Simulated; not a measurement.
Structure data:

```yaml
crystal:
  lattice:
    - [4.86815, 0.00000, 0.00000]
    - [-2.43407, 4.21594, 0.00000]
    - [0.00000, 0.00000, 5.37694]
  atoms:
    - { symbol: Si, position: [0.53604, 0.53604, 0.00000] }
    - { symbol: Si, position: [0.00000, 0.46396, 0.66667] }
    - { symbol: Si, position: [0.46396, 0.00000, 0.33333] }
    - { symbol: O, position: [0.27734, 0.41070, 0.77799] }
    - { symbol: O, position: [0.58930, 0.86664, 0.11132] }
    - { symbol: O, position: [0.13336, 0.72266, 0.44466] }
    - { symbol: O, position: [0.41070, 0.27734, 0.22201] }
    - { symbol: O, position: [0.72266, 0.13336, 0.55534] }
    - { symbol: O, position: [0.86664, 0.58930, 0.88868] }
```

**Characterise the structure given above.**

The material is SiO₂. The symmetry is that of P3_121 (No. 152), on a primitive hexagonal lattice. In the cell are 3 Si, 6 O, which makes 3 formula units. The polyhedra are SiO4 tetrahedra; they share corners. Each Si has four O in a tetrahedral arrangement at 1.61 to 1.62 Å. The coordination shell of O holds two Si in a bent arrangement at 1.61 to 1.62 Å. The bonds build a three-dimensional framework.

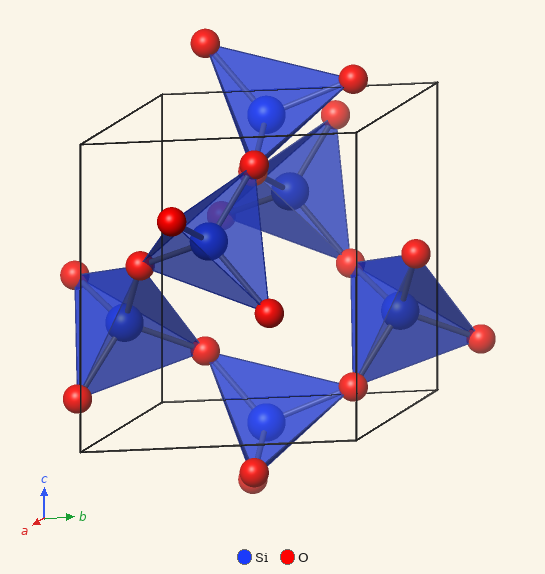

The crystal in a polyhedral representation, seen slightly off an axis. The lines enclose the conventional unit cell; boundary atoms appear with their images. Some neighbours outside the box are added.

Its origin is a structure listed in the Materials Project. The structure drawn was relaxed with DFT, r2SCAN+rVV10, plane waves, PAW.

The r2SCAN+rVV10 relaxation behind this (9 atoms in its input) took 44 s (wall time) on 2 threads of AMD EPYC 7R13 (Zen 3), with a peak memory of 0.99 GiB. Command: `dft run input.yaml --threads 2 --pin off --max-ram 20275MiB --backend cpu --events-out ev --progress --plain --runs-dir out`. The host was shared, and the program was a development build.
